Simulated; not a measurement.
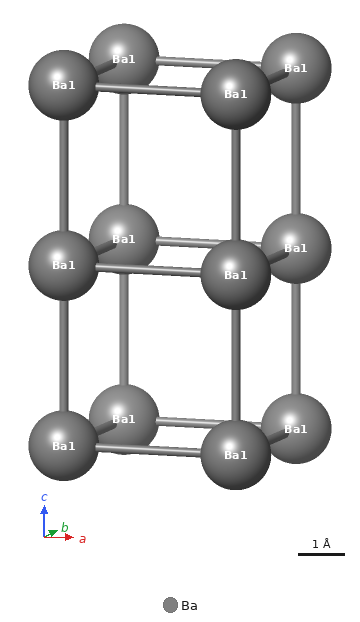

The structure (ball-and-stick view of the cell of the calculation, repeated 1 × 1 × 2, seen slightly off an axis; atoms are numbered from 1 in the order of the input).

**Ba: a changed input and its effect**

System: Ba (Pm-3m, 1 atom in the cell).
Method of run A: DFT, PBEsol, plane waves, PAW, no spin polarisation.

The structure derives from a Materials Project entry. Text and figures count atoms from 1; the logs count them from 0 in places.

## Input, run A
```yaml
crystal:
  lattice:
    - [4.0161306051, 0.0, 0.0]
    - [0.0, 4.0161306051, 0.0]
    - [0.0, 0.0, 4.0161306051]
  atoms:
    - { symbol: Ba, position: [0.0, 0.0, 0.0] }
basis:
  ecutwfc: 420
kpoints:
  mp_grid: { grid: [12, 12, 12], shift: [0.5, 0.5, 0.5] }
hamiltonian:
  xc: pbesol
scf:
  occupations: { method: gaussian, width: 0.1 }
  convergence: { dr2_threshold: 1.0e-06 }
output:
  forces: true
  eigenvalues: true
  stress: true
```

Launched with:
```bash
dft run input.yaml --threads 1 --pin off --max-ram 1331MiB --backend cpu --events-out ev --progress --plain --runs-dir out
```

Hardware: 1 thread of an x86-64 CPU, shared host.

## Output, shortened to warnings, some set-up lines, iterations and results (run A)
```
Warning: scf.convergence.dr2_threshold = 1e-6 eV is looser than this run's default, which is 1e-7 eV or tighter. The error in the forces grows as the threshold's square root, so leave the key out unless less accurate forces are enough
Warning: output.stress: scf.convergence.dr2_threshold = 1e-6 eV is looser than the 1e-10 eV advised for a printed stress (1e-10 eV for each atom of the cell: 1). What an SCF threshold leaves in a stress goes as its square root, and in the free energy as the threshold itself, and one threshold admits the most on a small cell: of the crystals measured, under no hybrid functional and no lock of the …
Basis set: ecut = 420 eV, 1309 PW (Γ), exchange–correlation on 54×54×54 points (8 copies of the dense FFT grid, shifted against one another)
Symmetry: 48 space group operations
k-points: 56 of 1728
Initial density: superposition of atomic densities (neutral atoms: chi_scale 0, normalization atom), corrected by the library's trained network
[...]
SCF iter   1: F=—  HF=-5862.289336 eV  |F-HF|=—  |Δ(HF+E_count)|=         —  Δρ=1.71e-3  dr2=3.97e-3  ethr=1.77e-3  ⟨swp⟩=7.5  Hψ=4952  notcnv=0
SCF iter   2: F=—  HF=-5862.288996 eV  |F-HF|=—  |Δ(HF+E_count)|=   3.40e-4  Δρ=1.14e-3  dr2=2.14e-3  ethr=3.97e-5  ⟨swp⟩=1.2  Hψ=991  notcnv=0
SCF iter   3: F=—  HF=-5862.288346 eV  |F-HF|=—  |Δ(HF+E_count)|=   6.49e-4  Δρ=3.22e-4  dr2=9.53e-5  ethr=2.14e-5  ⟨swp⟩=2.4  Hψ=633  notcnv=0
SCF iter   4: F=—  HF=-5862.288319 eV  |F-HF|=—  |Δ(HF+E_count)|=   2.70e-5  Δρ=1.23e-4  dr2=8.40e-6  ethr=9.53e-7  ⟨swp⟩=2.0  Hψ=766  notcnv=0
SCF iter   5: F=—  HF=-5862.288321 eV  |F-HF|=—  |Δ(HF+E_count)|=   1.51e-6  Δρ=4.16e-5  dr2=1.52e-6  ethr=8.40e-8  ⟨swp⟩=2.0  Hψ=786  notcnv=0
SCF iter   6: F=-5862.288320 eV  HF=-5862.288320 eV  |F-HF|=5.92e-8  |Δ(HF+E_count)|=   6.07e-7  Δρ=1.04e-5  dr2=8.79e-8  ethr=1.00e-8  ⟨swp⟩=6.5  Hψ=3471  notcnv=0
SCF 1 converged in 6 iterations: F = -5862.288320 eV  dr2 = 8.79e-8
SCF converged after 6 iterations
Free energy (F): -5862.288320 eV
Harris-Foulkes:  -5862.288320 eV  (|F-HF|=5.92e-8)
Internal energy: -5862.286255 eV  (E = F + TS)
E sigma→0 (E₀):  -5862.287288 eV
Entropy (-TS):   -0.002065 eV (-2.065 meV/atom)
Fermi energy:    5.445220 eV
--- Per-component energies (eV) ---
  E_band       = -90.866391
  E_kinetic    = 166.288506
  E_local      = -400.625214  (includes V_loc(G=0)·N_el)
  E_nonlocal   = 58.403928
  E_hartree    = 127.557620
  E_xc         = -164.957613
  E_vxc        = -133.116923  (∫ρ·V_xc dr)
  E_paw        = -5140.455149  (= ΣΔE_a)
  E_vpaw       = -36.937267  (= ΣTr[D̂ρ^β])
  E_aug_tail   = -0.000002  (compensation charges beyond the density's cutoff)
  E_ewald      = -508.649766
  E_core_change = 0.151433  (= ΣΔE_core)
  E_smearing   = -0.002065  (= −TS)
  E_closure    = 0.000000  (closes the sum)
  Σ components = -5862.288320   (vs F -5862.288320, Δ=0.00e0)
--- Forces (eV/Å), atoms counted from 1 ---
  atom   1  Ba    -0.00000000    -0.00000000     0.00000000
  max |Σ_I F_I| component: 3.08e-33 eV/Å
--- Stress (GPa, compression-positive) ---
       -0.966184       0.000000       0.000000
        0.000000      -0.966184       0.000000
        0.000000       0.000000      -0.966184
  P = ⅓ Tr σ = -0.9662 GPa (-9.662 kbar)
```

For run B the input was changed thus:
```diff
-  mp_grid: { grid: [12, 12, 12], shift: [0.5, 0.5, 0.5] }
+  mp_grid: { grid: [12, 12, 12] }
-  convergence: { dr2_threshold: 1.0e-06 }
+  populations: true
```

What does this change do to the results?

The free energy of run B is 0.28 meV per atom higher, which comes mainly from the change of mesh; a solver setting shouldn't move a converged energy. The SCF takes 7 iterations against 6. The irreducible k-points go from 56 to 84.

## Output, shortened to warnings, some set-up lines, iterations and results (run B)
```
Basis set: ecut = 420 eV, 1309 PW (Γ), exchange–correlation on 54×54×54 points (8 copies of the dense FFT grid, shifted against one another)
Symmetry: 48 space group operations
k-points: 84 of 1728
Initial density: superposition of atomic densities (neutral atoms: chi_scale 0, normalization atom), corrected by the library's trained network
[...]
SCF iter   1: F=—  HF=-5862.288950 eV  |F-HF|=—  |Δ(HF+E_count)|=         —  Δρ=1.64e-3  dr2=3.59e-3  ethr=1.77e-3  ⟨swp⟩=7.3  Hψ=7268  notcnv=0
SCF iter   2: F=—  HF=-5862.288668 eV  |F-HF|=—  |Δ(HF+E_count)|=   2.82e-4  Δρ=1.10e-3  dr2=1.98e-3  ethr=3.59e-5  ⟨swp⟩=1.3  Hψ=1487  notcnv=0
SCF iter   3: F=—  HF=-5862.288069 eV  |F-HF|=—  |Δ(HF+E_count)|=   5.98e-4  Δρ=3.52e-4  dr2=1.07e-4  ethr=1.98e-5  ⟨swp⟩=2.6  Hψ=1028  notcnv=0
SCF iter   4: F=—  HF=-5862.288043 eV  |F-HF|=—  |Δ(HF+E_count)|=   2.68e-5  Δρ=1.33e-4  dr2=1.10e-5  ethr=1.07e-6  ⟨swp⟩=2.0  Hψ=1133  notcnv=0
SCF iter   5: F=—  HF=-5862.288038 eV  |F-HF|=—  |Δ(HF+E_count)|=   4.41e-6  Δρ=5.05e-5  dr2=2.50e-6  ethr=1.10e-7  ⟨swp⟩=2.0  Hψ=1181  notcnv=0
SCF iter   6: F=—  HF=-5862.288037 eV  |F-HF|=—  |Δ(HF+E_count)|=   1.03e-6  Δρ=1.53e-5  dr2=2.23e-7  ethr=2.50e-8  ⟨swp⟩=2.3  Hψ=1167  notcnv=0
SCF iter   7: F=-5862.288037 eV  HF=-5862.288037 eV  |F-HF|=3.91e-9  |Δ(HF+E_count)|=   9.11e-8  Δρ=2.43e-6  dr2=5.48e-9  ethr=1.00e-9  ⟨swp⟩=5.9  Hψ=4533  notcnv=0
SCF 1 converged in 7 iterations: F = -5862.288037 eV  dr2 = 5.48e-9
SCF converged after 7 iterations
Free energy (F): -5862.288037 eV
Harris-Foulkes:  -5862.288037 eV  (|F-HF|=3.91e-9)
Internal energy: -5862.285756 eV  (E = F + TS)
E sigma→0 (E₀):  -5862.286897 eV
Entropy (-TS):   -0.002281 eV (-2.281 meV/atom)
Fermi energy:    5.457109 eV
--- Per-component energies (eV) ---
  E_band       = -90.847336
  E_kinetic    = 166.294006
  E_local      = -400.654542  (includes V_loc(G=0)·N_el)
  E_nonlocal   = 58.405887
  E_hartree    = 127.580819
  E_xc         = -164.958013
  E_vxc        = -133.118646  (∫ρ·V_xc dr)
  E_paw        = -5140.455577  (= ΣΔE_a)
  E_vpaw       = -36.937090  (= ΣTr[D̂ρ^β])
  E_aug_tail   = -0.000002  (compensation charges beyond the density's cutoff)
  E_ewald      = -508.649766
  E_core_change = 0.151433  (= ΣΔE_core)
  E_smearing   = -0.002281  (= −TS)
  E_closure    = -0.000000  (closes the sum)
  Σ components = -5862.288037   (vs F -5862.288037, Δ=0.00e0)
--- Forces (eV/Å), atoms counted from 1 ---
  atom   1  Ba     0.00000000    -0.00000000    -0.00000000
  max |Σ_I F_I| component: 4.11e-33 eV/Å
--- Stress (GPa, compression-positive) ---
       -0.992859      -0.000000       0.000000
       -0.000000      -0.992859       0.000000
       -0.000000       0.000000      -0.992859
  P = ⅓ Tr σ = -0.9929 GPa (-9.929 kbar)
--- Löwdin populations: 1 site ---
  site symbol       q [e]
     0     Ba      9.1046
  spilling = 0.089536 (of n_electrons = 10.000000)
```

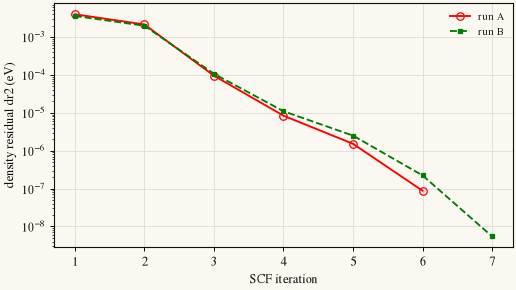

Convergence of the two runs: density residual dr2 against the SCF iteration. Run A takes 6 iterations in all, and run B takes 7.

## The two runs side by side

| quantity | run A | run B |
| --- | --- | --- |
| outcome | converged | converged |
| free energy per atom (eV) | −5862.2883 | −5862.2880 |
| energy per atom, smearing taken to zero (eV) | −5862.2873 | −5862.2869 |
| pressure (GPa) | −0.97 | −0.99 |
| largest force (eV/Å) | 0.000 | 0.000 |
| SCF iterations | 6 | 7 |
| irreducible k-points | 56 | 84 |
| plane waves at Γ | 1309 | 1309 |
| wall time (shared host) | 8.3 s | 10 s |

For run A: Warnings: the SCF threshold is loose for the printed forces; the SCF threshold is looser than advised for the printed stress.
